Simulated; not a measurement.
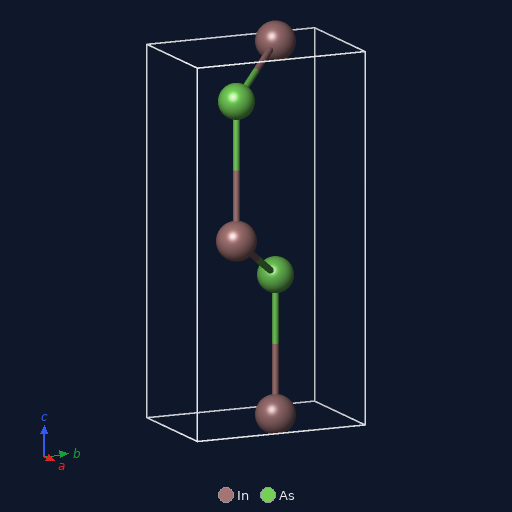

System: InAs, space group P6_3mc (No. 186). The picture shows the conventional cell.

The cell holds 4 atoms.

How it was computed, with an electronic-structure code: volume and cell lengths of one structure relaxed by several density functionals; plane waves with PAW datasets, Γ-centred k mesh. All runs: no spin polarisation.

```csv
setting,value
occupations,Gaussian
smearing width,0.1 eV
```

The space group named is that of the starting cell.

Predict the volume by functional. The cases: PBE; LDA; PBE+D3(BJ).

LDA gives 27.34 Å³/atom, PBE+D3(BJ) 28.53 Å³/atom and PBE 29.59 Å³/atom.

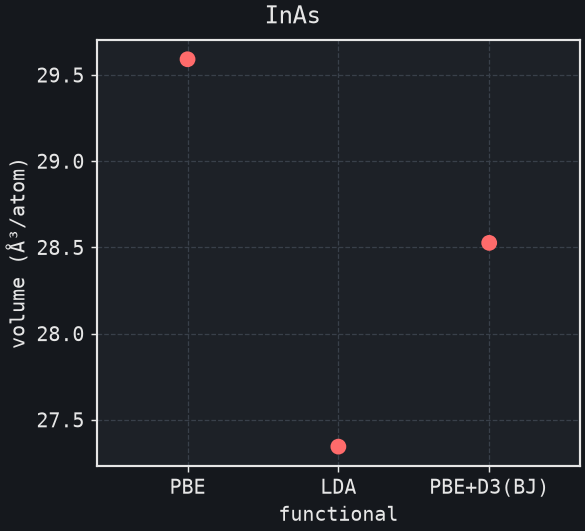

Note: the gap is small or closes, and spin-orbit coupling could change it.

Cost: 3 of the runs behind this (inputs of 4 atoms) took 85 s to 1.7 min of wall time each, on one thread of Intel Xeon Platinum 8488C (Sapphire Rapids). The hosts were shared, so the times are rough. The program was a development build.
